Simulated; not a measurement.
Given this structure:

```yaml
crystal:
  lattice:
    - [4.42479, 0.00000, 0.00000]
    - [0.00000, 4.42479, 0.00000]
    - [0.00000, 0.00000, 9.34959]
  atoms:
    - { symbol: Ta, position: [0.50000, 0.50000, 0.82821] }
    - { symbol: Ta, position: [0.50000, 0.50000, 0.35495] }
    - { symbol: Ta, position: [0.00000, 0.50000, 0.11832] }
    - { symbol: Ta, position: [0.00000, 0.50000, 0.59158] }
    - { symbol: Ta, position: [0.50000, 0.00000, 0.11832] }
    - { symbol: Ta, position: [0.50000, 0.00000, 0.59158] }
    - { symbol: Ta, position: [0.00000, 0.00000, 0.35495] }
    - { symbol: Ta, position: [0.00000, 0.00000, 0.82821] }
    - { symbol: C, position: [0.00000, 0.00000, 0.11832] }
    - { symbol: C, position: [0.00000, 0.00000, 0.59158] }
    - { symbol: C, position: [0.50000, 0.00000, 0.82821] }
    - { symbol: C, position: [0.50000, 0.00000, 0.35495] }
    - { symbol: C, position: [0.00000, 0.50000, 0.35495] }
    - { symbol: C, position: [0.00000, 0.50000, 0.82821] }
```

Give a crystallographic description of this input.

Answer. The structure is one of Ta₄C₃. It belongs to space group P4mm (No. 99) and has a primitive tetragonal lattice. The cell comprises 2 formula units: 8 Ta, 6 C. The neighbours of C are six Ta in a distorted octahedral arrangement at 2.21 to 2.71 Å. Some metal-metal contacts may not be counted. Taking every contact within bonding distance, one finds Ta 4 to 6 (mean 4.5). Some metal-metal contacts may not be counted. The bonds build a three-dimensional framework.

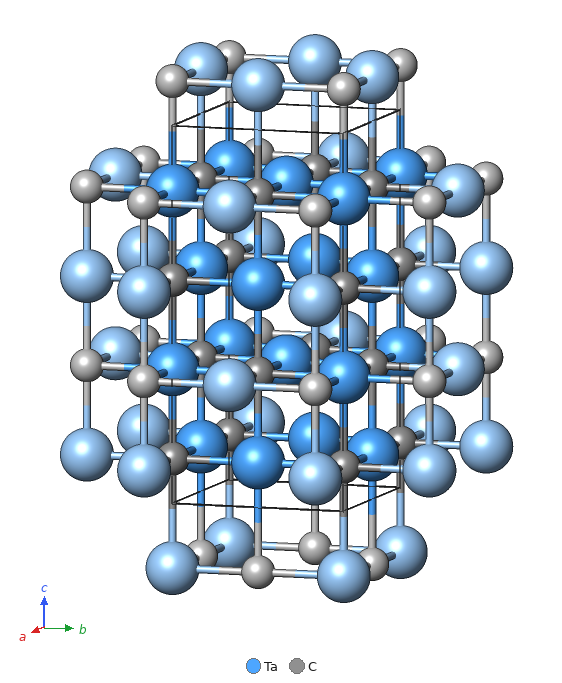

View slightly off an axis, drawn as a ball-and-stick model. The box is the conventional unit cell; atoms on or close to its faces, edges and corners are drawn wherever they repeat. Bonds that leave the box are completed with the atoms at their other ends, in fainter colours.

It derives from a structure listed in the Materials Project. The crystal was then opened or pressed together across a cut. A calculation with the program used it as input.

At this level of theory the run's own cell isn't at rest (stretched, at -9 GPa and forces up to 1.5 eV/Å), so its distances can differ from those at equilibrium, the more so the softer the solid.

Cost: the r2SCAN single point behind this (14 atoms in its input) took 39 s on 2 threads of virtual AMD Turin (Zen 5), with a peak memory of 1.2 GiB. Command: `dft run input.yaml --threads 2 --pin off --max-ram 5120MiB --backend cpu --events-out ev --progress --plain --runs-dir out`. The host was shared, and the program was a development build.
